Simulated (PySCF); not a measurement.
G0W0 calculation of SnSe

System: SnSe (Fm-3m, 2 atoms in the cell).
Method: Kohn-Sham DFT of a periodic cell in Gaussian orbitals, PBE0, DZVP-MOLOPT-HYB/GTH-HYB (UZH), G0W0, no spin polarisation (PySCF 2.14.0).

The structure derives from an entry of the Crystallography Open Database.

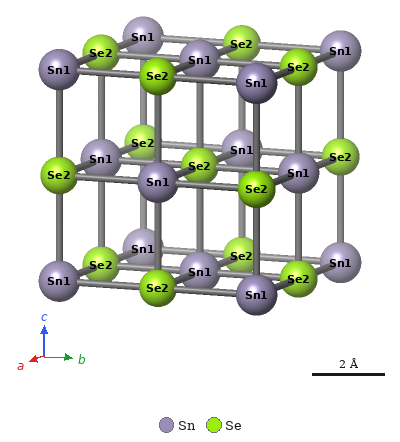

*The structure as given in the input (ball-and-stick view of the cell 4 times as large as that of the calculation, set on its symmetry axes, seen slightly off an axis; atoms are numbered from 1 in the order of the input). An atom can appear more than once, as a periodic image.*

Near neighbours in the periodic cell (some may lie outside the picture): Sn has 6 Se at 3.01 Å; Se has 6 Sn at 3.01 Å.

Key numbers:

- outcome: converged
- space group (tolerance 0.01 Å): Fm-3m (225)
- electrons treated: 10
- free energy: −352.4411 eV
- total energy: −352.4411 eV
- quasiparticle gap: 1.46 eV
- Fermi energy: 5.082 eV
- gap on the k-point mesh: 1.99 eV
- hardware: 4 threads of Arm Neoverse V1, 24 GiB of memory available, shared host
- wall time: 90 s (CPU time 3.4 min)
- peak memory: 0.42 GiB

Notes on the run: Even tempered Gaussians are generated as DF auxbasis for  Sn Se; GW QP energies may not be sorted from min to max. Points of doubt noted for this run: coarse mesh; mesh coarse for exact exchange; small mesh and basis. The mesh needn't hold the band edges, so the true gap of this method can differ. The k-point mesh may be coarse for a cell of this size, so the results may not be converged.

Input file:
```python
import json
import numpy as np
from pyscf.pbc import gto, scf, dft, df
from pyscf.pbc.tools import pyscf_ase
from ase.spacegroup import crystal

atoms = crystal(['Sn', 'Se'], [[0.0, 0.0, 0.0], [0.5, 0.0, 0.0]],
                spacegroup=225, setting=1, cellpar=[6.02, 6.02, 6.02, 90.0, 90.0, 90.0], primitive_cell=True)  # Fm-3m: Sn 4a, Se 4b
cell = pyscf_ase.cell_from_ase(atoms)
cell.basis = {'Se': 'DZVP-MOLOPT-HYB-GTH-q6', 'Sn': 'DZVP-MOLOPT-HYB-GTH-q4'}
cell.pseudo = {'Se': 'GTH-HYB-q6', 'Sn': 'GTH-HYB-q4'}
cell.ke_cutoff = 50  # hartree
cell.exp_to_discard = 0.02
cell.precision = 1e-08
cell.max_memory = 5880  # MB
cell.verbose = 4
cell.build()

res = {}
kpts = cell.make_kpts([2, 2, 2])
mf = dft.KRKS(cell, kpts, xc='pbe0', exxdiv='ewald')
mf = mf.density_fit()
mf.with_df._cderi_to_save = 'cderi.h5'
mf.with_df.build(j_only=False)
mf.grids = dft.gen_grid.UniformGrids(cell)
mf.conv_tol = 1e-08
mf.max_cycle = 60

mf.kernel()
res.update(converged=bool(mf.converged), e_tot=mf.e_tot, nelec=cell.nelectron, nao=cell.nao, mesh=list(map(int, cell.mesh)), a=cell.lattice_vectors().tolist(), coords=cell.atom_coords().tolist(),
           mo_energy=[np.real(x).tolist() for x in mf.mo_energy], mo_occ=[np.real(x).tolist() for x in mf.mo_occ])
import h5py
print('fit functions by k pair:', sorted({v['0'].shape[0] for v in h5py.File(mf.with_df._cderi)['j3c'].values()}))
res.update(kpts=cell.get_scaled_kpts(kpts).tolist())
res['parts'] = {k: float(np.real(v)) for k, v in mf.scf_summary.items() if np.isscalar(v)}
json.dump(res, open('results.json', 'w'))
if not mf.converged:
    raise SystemExit('SCF not converged')

print('levels (eV)')
for i, kp in enumerate(res['kpts'][:40]):
    print('k %7.4f %7.4f %7.4f  ' % tuple(kp), ' '.join('%.3f' % (x * 27.211386) for x in res['mo_energy'][i][:10]))

# Mulliken populations
dm, s = np.asarray(mf.make_rdm1()), np.asarray(mf.get_ovlp())
sites = cell.aoslice_by_atom()[:, 2:]
tot = np.einsum('kij,kji->i', dm, s).real / len(kpts)
res['mulliken'] = [cell.atom_charge(i) - tot[a0:a1].sum() for i, (a0, a1) in enumerate(sites)]
print('Mulliken charges', np.round(res['mulliken'], 5))

from pyscf.pbc.gw.krgw_ac import KRGWAC
gw = KRGWAC(mf)
gw.fc = True
orbs = list(range(2, 8))
gw.kernel(orbs=orbs)
res['orbs'] = orbs
res['qp'] = np.asarray(gw.mo_energy).real.tolist()
res['done'] = True
json.dump(res, open('results.json', 'w'))
```

Command:
```bash
OMP_NUM_THREADS=4 python -u run.py > log
```

The program's output:
```
Discarded 0 diffused primitive functions, 0 contracted functions

PySCF version 2.14.0

[INPUT] verbose = 4
[INPUT] num. atoms = 2
[INPUT] num. electrons = 10
[INPUT] charge = 0
[INPUT] spin (= nelec alpha-beta = 2S) = 0
[INPUT] symmetry False subgroup None
[INPUT] Mole.unit = angstrom
[INPUT] Symbol           X                Y                Z      unit          X                Y                Z       unit  Magmom
[INPUT]  1 Sn     0.000000000000   0.000000000000   0.000000000000 AA    0.000000000000   0.000000000000   0.000000000000 Bohr   0.0
[INPUT]  2 Se     3.010000000000   3.010000000000   3.010000000000 AA    5.688075634941   5.688075634941   5.688075634941 Bohr   0.0

nuclear repulsion = -12.7776081483847
number of shells = 6
number of NR pGTOs = 72
number of NR cGTOs = 26
basis = {'Se': 'DZVP-MOLOPT-HYB-GTH-q6', 'Sn': 'DZVP-MOLOPT-HYB-GTH-q4'}
ecp = {}
lattice vectors  a1 [0.000000000, 5.688075635, 5.688075635]
                 a2 [5.688075635, 0.000000000, 5.688075635]
                 a3 [5.688075635, 5.688075635, 0.000000000]
dimension = 3
low_dim_ft_type = None
Cell volume = 368.066
exp_to_discard = 0.02
rcut = 31.876220693221004 (nimgs = [5 5 5])
precision = 1e-08
pseudo = {'Se': 'GTH-HYB-q6', 'Sn': 'GTH-HYB-q4'}
ke_cutoff = 50
    = [27 27 27] mesh (19683 PWs)

******** <class 'pyscf.pbc.df.df.GDF'> ********
auxbasis = None
exp_to_discard = 0.02
len(kpts) = 8
ETB for Sn: l = 0, exps = 0.11322098718468 * 2^n , n = 0..3
ETB for Sn: l = 1, exps = 0.11322098718468 * 2^n , n = 0..3
ETB for Sn: l = 2, exps = 0.11322098718468 * 2^n , n = 0..3
ETB for Sn: l = 3, exps = 0.11322098718468 * 2^n , n = 0..3
ETB for Sn: l = 4, exps = 0.11322098718468 * 2^n , n = 0..3
ETB for Se: l = 0, exps = 0.19563948588364 * 2^n , n = 0..3
ETB for Se: l = 1, exps = 0.19563948588364 * 2^n , n = 0..3
ETB for Se: l = 2, exps = 0.19563948588364 * 2^n , n = 0..3
ETB for Se: l = 3, exps = 0.19563948588364 * 2^n , n = 0..3
ETB for Se: l = 4, exps = 0.19563948588364 * 2^n , n = 0..3

WARN: Even tempered Gaussians are generated as DF auxbasis for  Sn Se

Drop 0 primitive fitting functions
make aux basis, num shells = 40, num cGTOs = 200
auxcell.rcut 18.186879837143387

******** <class 'pyscf.pbc.df.rsdf_builder._RSGDFBuilder'> ********
mesh = [11 11 11] (1331 PWs)
ke_cutoff = 7.626214718713374
omega = 0.33719022025280265
exclude_d_aux = True
exclude_dd_block = True
j2c_eig_always = False
has_long_range = True

******** <class 'pyscf.pbc.dft.krks.KRKS'> ********
method = KRKS
initial guess = minao
damping factor = 0
level_shift factor = 0
DIIS = <class 'pyscf.scf.diis.CDIIS'>
diis_start_cycle = 1
diis_space = 8
diis_damp = 0
SCF conv_tol = 1e-08
SCF conv_tol_grad = None
SCF max_cycles = 60
direct_scf = True
direct_scf_tol = 1e-13

******** PBC SCF flags ********
N kpts = 8
Exchange divergence treatment (exxdiv) = ewald
    madelung (= occupied orbital energy shift) = 0.20151200372362071
    Total energy shift due to Ewald probe charge = -1/2 * Nelec*madelung = -1.00756001862
DF object = <pyscf.pbc.df.df.GDF object>
XC functionals = pbe0
small_rho_cutoff = 0
Uniform grid, mesh = [27 27 27]
Set gradient conv threshold to 0.0001

******** <class 'pyscf.pbc.df.rsdf_builder._RSNucBuilder'> ********
mesh = [13 13 13] (2197 PWs)
ke_cutoff = 10.98174919494726
omega = 0.41966392838713656
exclude_d_aux = False
exclude_dd_block = True
j2c_eig_always = False
has_long_range = True
nelec by numeric integration = 9.999999999999957
init E= -11.8567423511619
  HOMO = 0.235801805542  LUMO = 0.26991053986  gap/eV = 0.92815
nelec by numeric integration = 9.99999999999999
cycle= 1 E= -12.8729139422625  delta_E= -1.02  |g|= 1.07  |ddm|= 11.2
  HOMO = 0.186728868836  LUMO = 0.23224522803  gap/eV = 1.23856
nelec by numeric integration = 9.999999999999979
cycle= 2 E= -12.9115189595717  delta_E= -0.0386  |g|= 0.811  |ddm|= 3.66
  HOMO = 0.187182475958  LUMO = 0.259347117683  gap/eV = 1.96370
nelec by numeric integration = 9.999999999999979
cycle= 3 E= -12.9519461871678  delta_E= -0.0404  |g|= 0.0203  |ddm|= 1.37
  HOMO = 0.186696041329  LUMO = 0.259873315865  gap/eV = 1.99126
nelec by numeric integration = 9.999999999999979
cycle= 4 E= -12.951969759412  delta_E= -2.36e-05  |g|= 0.00076  |ddm|= 0.0452
  HOMO = 0.186775264866  LUMO = 0.259939054504  gap/eV = 1.99089
nelec by numeric integration = 9.999999999999979
cycle= 5 E= -12.9519698070565  delta_E= -4.76e-08  |g|= 0.00011  |ddm|= 0.0038
  HOMO = 0.186774720974  LUMO = 0.259937820635  gap/eV = 1.99087
nelec by numeric integration = 9.999999999999979
cycle= 6 E= -12.9519698082604  delta_E= -1.2e-09  |g|= 9.73e-06  |ddm|= 0.000655
  HOMO = 0.186774604001  LUMO = 0.259937966945  gap/eV = 1.99088
nelec by numeric integration = 9.99999999999998
Extra cycle  E= -12.9519698083366  delta_E= -7.62e-11  |g|= 6.81e-06  |ddm|= 0.000262
converged SCF energy = -12.9519698083366
fit functions by k pair: [200]
levels (eV)
k  0.0000  0.0000  0.0000   -10.051 -0.432 2.711 2.711 2.711 11.062 11.062 11.062 13.729 13.729
k  0.0000  0.0000  0.5000   -8.992 -3.798 2.917 2.917 5.082 7.073 7.673 7.673 16.634 19.982
k -0.0000  0.5000  0.0000   -8.992 -3.798 2.917 2.917 5.082 7.073 7.673 7.673 16.634 19.982
k  0.0000  0.5000  0.5000   -8.761 -1.404 -0.925 1.119 1.119 10.468 12.196 12.196 12.879 17.671
k  0.5000 -0.0000 -0.0000   -8.992 -3.798 2.917 2.917 5.082 7.073 7.673 7.673 16.634 19.982
k  0.5000  0.0000  0.5000   -8.761 -1.404 -0.925 1.119 1.119 10.468 12.196 12.196 12.879 17.671
k  0.5000  0.5000  0.0000   -8.761 -1.404 -0.925 1.119 1.119 10.468 12.196 12.196 12.879 17.671
k  0.5000  0.5000  0.5000   -8.992 -3.798 2.917 2.917 5.082 7.073 7.673 7.673 16.634 19.982
Mulliken charges [ 0.37535 -0.37535]

******** <class 'pyscf.pbc.gw.krgw_ac.KRGWAC'> ********
method = KRGWAC
GW nocc = 5, nvir = 21, nkpts = 8
orbital list = [2, 3, 4, 5, 6, 7]
off-diagonal self-energy = False
GW density matrix = False
density-fitting for exchange = False
outcore for self-energy= False
finite size corrections = True
grids for finite size corrections = False
broadening parameter = 5.000e-03
number of grids = 100
analytic continuation method = pade
imaginary frequency cutoff = 5.0
Pade points = 18
Pade step ratio = 0.667
use perturbative linearized QP eqn = False
QPE max iter = 100
QPE tolerance = 1.0e-06

WARN: GW QP energies may not be sorted from min to max
```
